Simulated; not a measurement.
# Calculations on MnSe

### Relaxation

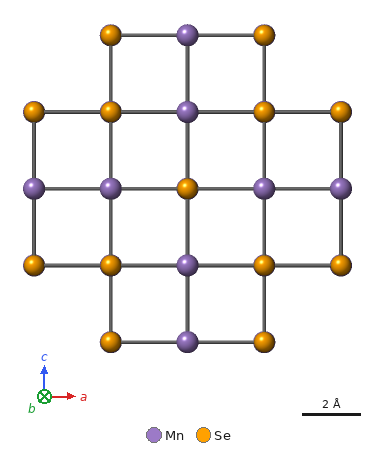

A crystal of MnSe (set up in Fm-3m), before the relaxation. A ball-and-stick model of the conventional cell (4 times the calculation's cell), seen along the b axis. Lengths and directions refer to the drawn axes.

Case: relaxed at -3 GPa.

Method: DFT PBEsol, scalar-relativistic, plane waves, PAW.

The input:
```yaml
crystal:
  lattice:
    - [0.0, 2.6480112631, 2.6480112631]
    - [2.6480112631, 0.0, 2.6480112631]
    - [2.6480112631, 2.6480112631, 0.0]
  atoms:
    - { symbol: Mn, position: [0.0, 0.0, 0.0], spin: 4.38 }
    - { symbol: Se, position: [0.5, 0.5, 0.5] }
basis:
  ecutwfc: 420
kpoints:
  mp_grid: { grid: [14, 14, 14] }
hamiltonian:
  xc: pbesol
scf:
  occupations: { method: gaussian, width: 0.1 }
output:
  forces: true
  stress: true
  eigenvalues: true
  populations: true
magnetization:
  spin_polarized: true
relax:
  adjacent_minimum: "off"
  f_tol: 0.008
  max_steps: 50
  cell: { stress_tol: 0.08, p_target: -3.0 }
```

Launched with:
```bash
dft run input.yaml --threads 1 --pin off --max-ram 2560MiB --backend cpu --events-out ev --progress --plain --runs-dir out
```

**What does the optimiser find from here?**

No atom moves by more than 0.005 Å relative to the cell. The drawn cell changes as follows: a = b = c 5.296 → 5.329 Å (+0.6 %); the volume changes by +1.9 %. Near-neighbour distances that change, for instance: Mn1–Se2 2.648 → 2.664 Å. The space group stays Fm-3m (No. 225). The energy rises by 5.3 meV per atom in 2 accepted moves (3 points after the start). With the target pressure of -3 GPa, the enthalpy E + pV changes by −1.1 meV per atom. All forces vanish by symmetry, so only the cell relaxes. Pressure: −1.92 GPa at the start and −2.98 GPa at the end. At 1 point the geometry stayed and the basis and grid were re-selected for the new cell (energy shift of 0.1 meV per atom at most each time).

### Relaxation

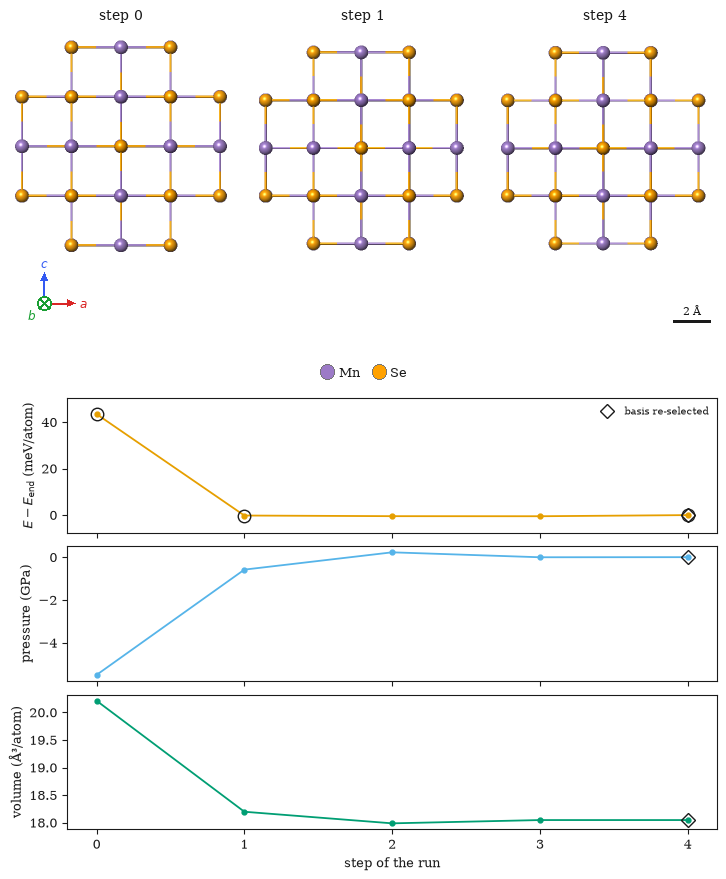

Frames of a relaxation of a crystal of MnSe (set up in Fm-3m), marked on the history of the run. A ball-and-stick model of the conventional cell (4 times the calculation's cell), seen along the b axis. Lengths and directions refer to the drawn axes.

These are results of DFT PBEsol, scalar-relativistic, plane waves, PAW, not measurements. Set-up: plane-wave cutoff 420 eV; k-point mesh 14 × 14 × 14; occupations gaussian; smearing width 0.1 eV; collinear spin; cell and atoms relaxed; force threshold 0.005 eV/Å; at most 80 steps.

Describe the path.

Answer. No atom moves by more than 0.005 Å relative to the cell. Cell: a = b = c 5.448 → 5.246 Å (−3.7 %). Volume −10.7 %. Some distances before and after: Mn–Se 2.724 → 2.623 Å. The space group stays Fm-3m (No. 225). After 3 accepted moves (4 points after the start) the energy has fallen by 43.5 meV per atom. All forces vanish by symmetry, so only the cell relaxes. Pressure: −5.50 GPa at the start and 0.00 GPa at the end. At 1 point the geometry stayed and the basis and grid were re-selected for the new cell (energy shift of 0.5 meV per atom at most each time). Energy changes below include the shifts from bases selected anew. From step 0 to 1: volume −10.0 %, energy −43.7 meV per atom. From step 1 to 4: volume −0.8 %, energy +0.2 meV per atom.

```csv
step,"E − E(0), meV/atom","pressure, GPa","volume, Å³/atom",note
0,0.00,-5.50,20.213,
1,-43.68,-0.58,18.200,
2,-43.95,0.23,17.989,
3,-43.98,0.00,18.049,
4,-43.49,0.00,18.049,"same geometry, new basis"
```

### Series

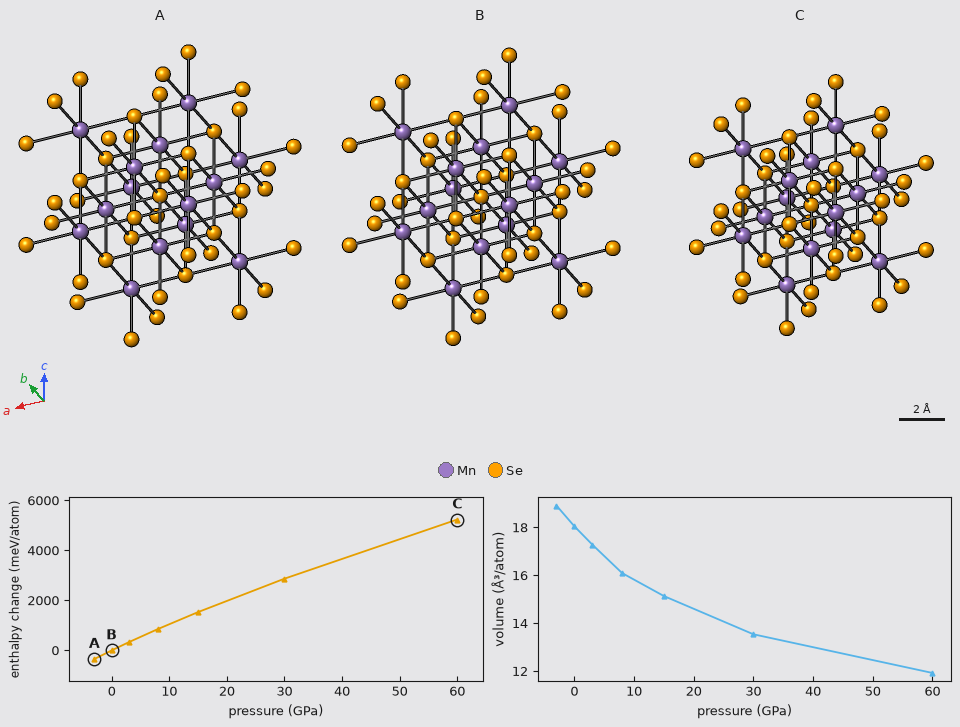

Members of a series of calculations on solid MnSe (set up in Fm-3m), marked on the first curve. The picture is a ball-and-stick view of the conventional cell (4 times the calculation's cell), seen from a free direction. Lengths and directions refer to the drawn axes.

Computed with DFT PBEsol, scalar-relativistic, plane waves, PAW. Settings: plane-wave cutoff 420 eV; occupations gaussian; smearing width 0.1 eV; collinear spin. The k-mesh is chosen for each cell (14×14×14, 16×16×16).

### Describe the series.

The structure is relaxed at several pressures. A (pressure −3.0 GPa): enthalpy change −346 meV/atom, volume 18.91 Å³ per atom. B (pressure 0.0 GPa): enthalpy change 0.0 meV/atom, volume 18.05 Å³ per atom. C (pressure 60.0 GPa): enthalpy change 5238 meV/atom, volume 11.93 Å³ per atom. The rest compares A with C. The drawn cell changes as follows: a = b = c 5.329 → 4.569 Å (−14.3 %); the volume changes by −37.0 %. Among the bonded contacts that change: Mn–Se 2.664 → 2.285 Å.

Cost: 8 of the runs behind this (inputs of 2 atoms) took 26 to 63 s of wall time each (median 45 s), on one thread of Arm Neoverse V1. The hosts were shared, so the times are rough. The program was a development build.
